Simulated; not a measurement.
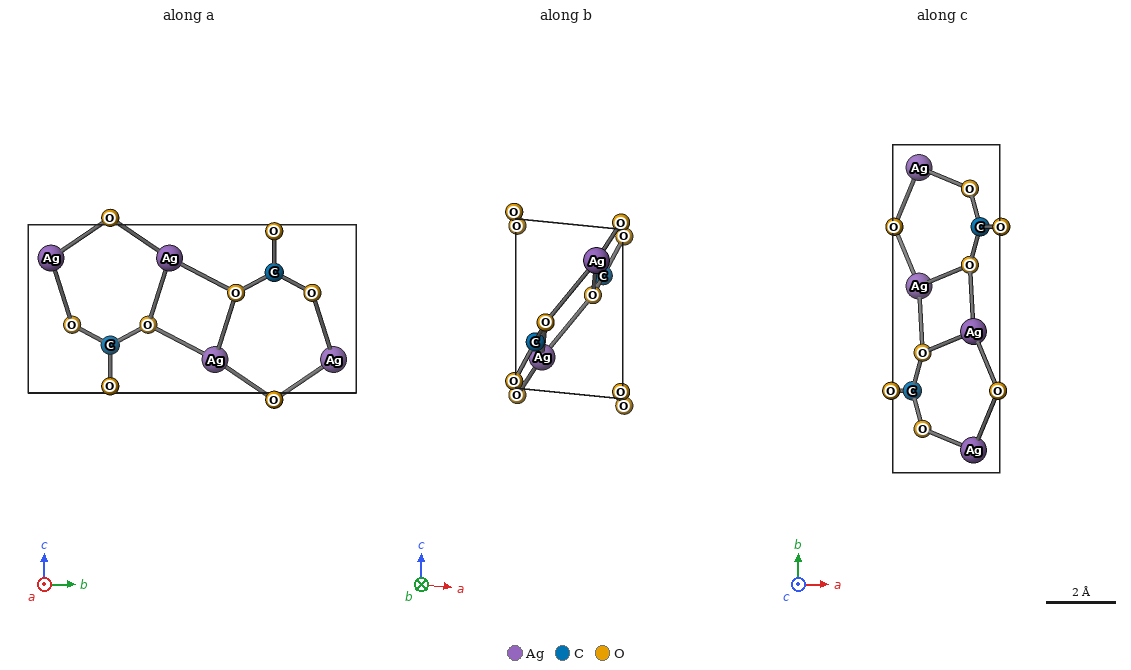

Ball-and-stick representation of a periodic structure, projected along the a axis, along the b axis and along the c axis. The outline marks the conventional unit cell.

Which compound is drawn?

Ag$_{2}$CO$_{3}$. The cell holds 4 Ag, 2 C, 6 O, counting shared atoms by their share.

Give the crystal system and centring.

Primitive monoclinic.

Name the space group.

P2_1/m (No. 11), with Ag on 4f, C on 2e, O on 2e and O on 4f.

Its origin is a structure as deposited in the Crystallography Open Database. Earlier steps of the study may have refined or changed the cell and positions. It was run through an electronic-structure code as a DFT input.

Run time: the run behind this (12 atoms in its input, 2 SCF iterations) took 18 s on 4 threads of Arm Neoverse V1, with a peak memory of 1.3 GiB. The host was shared, so the time is rough. The program was a development build.
